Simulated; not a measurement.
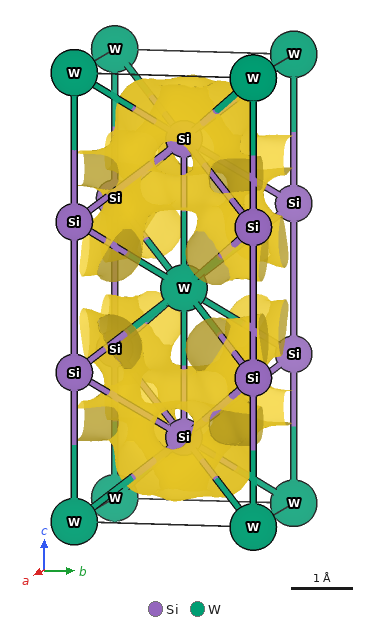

Figure 1: Si₂W. Isosurface of the electron localisation function at 0.55 (yellow), seen slightly off an axis. Core shells and regions of very low density are left out. Sticks mark near contacts.

Space group I4/mmm; computed pressure about 50 GPa in this cell.

Theory: DFT PBE, scalar-relativistic, plane waves, PAW.

> What do the ELF domains correspond to?

The surface consists of sheets that run through the cell in two directions, counted in one cell of 6 atoms. Regions shared between cells count once.

Values along some short contacts:
Si–Si (2.48 Å): the ELF peaks at about 0.65 between the atoms. Si–W (2.50 Å): the ELF peaks at about 0.70 in the valence shell of Si, 0.9 Å from its nucleus, and is about 0.45 at the midpoint.

> Does the calculation give a band gap?

It is gapless in this calculation (a metal or semimetal).

Run time: the run behind this (3 atoms in its input) took 59 s of wall time on one thread of Intel Xeon 6975P-C (Granite Rapids), with a peak memory of 0.68 GiB. The host was shared with other jobs. The program was a development build.
